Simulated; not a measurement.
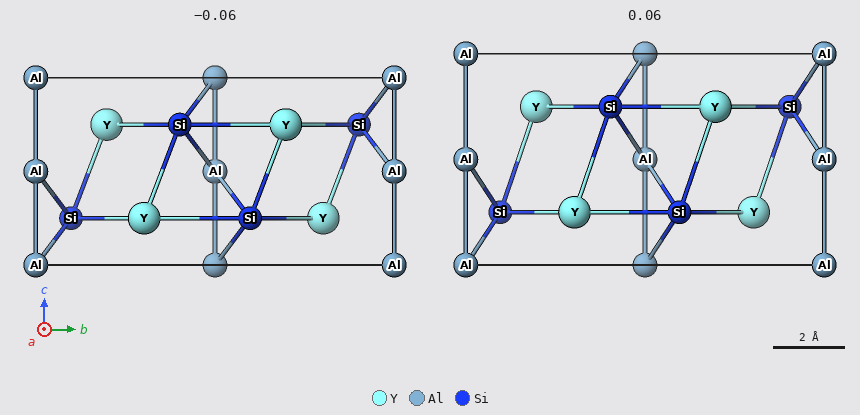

Solid YAlSi (set up in Cmcm), under strain along c alone (the other axes held, atoms relaxed), with energies (extrapolated to zero smearing) counted from the relaxed crystal, which is the row at zero. The picture shows the first and the last member. A ball-and-stick model of the cell of the calculation, seen along the a axis.

Computed with an electronic-structure code: DFT PBEsol, scalar-relativistic, plane waves, PAW. Set-up: plane-wave cutoff 420 eV; k-point mesh 10 × 4 × 6; occupations gaussian; smearing width 0.1 eV; no spin polarisation; atoms relaxed in a fixed cell; force threshold 0.008 eV/Å.

```tsv
strain	energy (meV/atom)	a (Å)	b (Å)	c (Å)
−0.06	52.53	3.976	10.198	5.330
−0.04	?	?	?	?
−0.02	5.40	3.976	10.198	5.557
0.0	0.00	3.976	10.198	5.671
0.02	4.48	3.976	10.198	5.784
0.04	17.24	3.976	10.198	5.897
0.06	36.74	3.976	10.198	6.011
```

One row is withheld. What does the calculation give there?

A parabola through three neighbouring rows (−0.06, −0.02, 0.0) gives, with Lagrange weights, (0.3333)(52.53) + (1.0000)(5.40) + (−0.3333)(0.00) = 22.91 meV/atom. The calculation gives 22.39 meV/atom (a = 3.976 Å, b = 10.198 Å, c = 5.444 Å). The estimate is 0.52 meV/atom too high. From the first member to the last: Al–Al 2.665 → 3.005 Å, Si–Y 2.852 → 3.175 Å, Y–Y 3.492 → 3.764 Å.

The whole series:

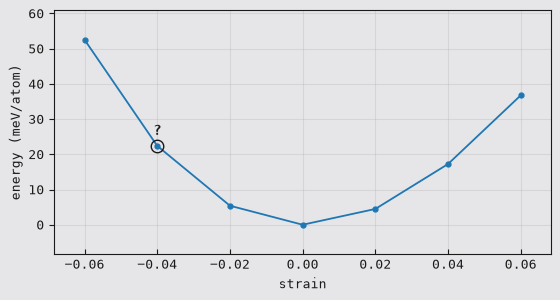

Whether another phase lies lower wasn't checked.

Wall times with 12 atoms in the input, where recorded: PBEsol single point, 11 s; PBEsol relaxation (6 runs), 35 to 55 s each. They ran on one thread of AMD EPYC 9R45 (Zen 5). Launch command: `dft run input.yaml --threads 1 --pin off --max-ram 2560MiB --backend cpu --events-out ev --progress --plain --runs-dir out`. Each time covers all that its run computed. The hosts were shared, and the program was a development build.
